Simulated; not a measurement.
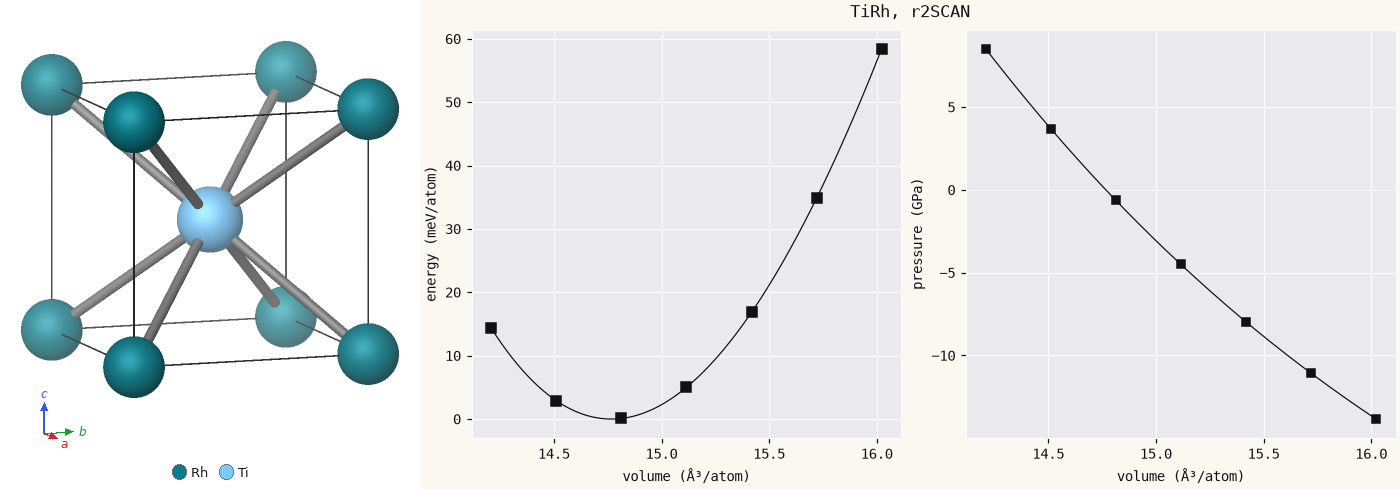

The plot gives the computed energy and pressure against volume for TiRh, space group Pm-3m (No. 221). The conventional cell is drawn beside the plot.

Structure:
```yaml
crystal:
  lattice:
    - [3.11520, 0.00000, 0.00000]
    - [0.00000, 3.11520, 0.00000]
    - [0.00000, 0.00000, 3.11520]
  atoms:
    - { symbol: Rh, position: [0.00000, 0.00000, 0.00000] }
    - { symbol: Ti, position: [0.50000, 0.50000, 0.50000] }
```

Calculation: plane-wave DFT, no spin polarisation; energies at scaled volumes of the given cell, shape and fractions fixed, counted from the fit's minimum, third-order Birch-Murnaghan fit. Level: r2SCAN.

k mesh 9×9×9; occupations Fermi–Dirac; smearing width 0.05 eV; potentials built-in PAW; wave cutoff 500 eV; density cutoff 2000 eV.

What equilibrium volume and bulk modulus follow from the curve?

A third-order Birch–Murnaghan fit gives V0 = 14.77 Å³/atom, B0 = 203 GPa and B′ = 4.4.

Read off the course of the pressure.

It falls from 8.52 GPa at volume 14.21 Å³/atom to −13.84 GPa at 16.02 Å³/atom, and changes sign near 14.77 Å³/atom.

The r2SCAN equation of state behind this (2 atoms in its input) needed 13 s of wall time on 2 threads of Arm Neoverse V1. The host was shared, so the time is rough. The program was a development build.
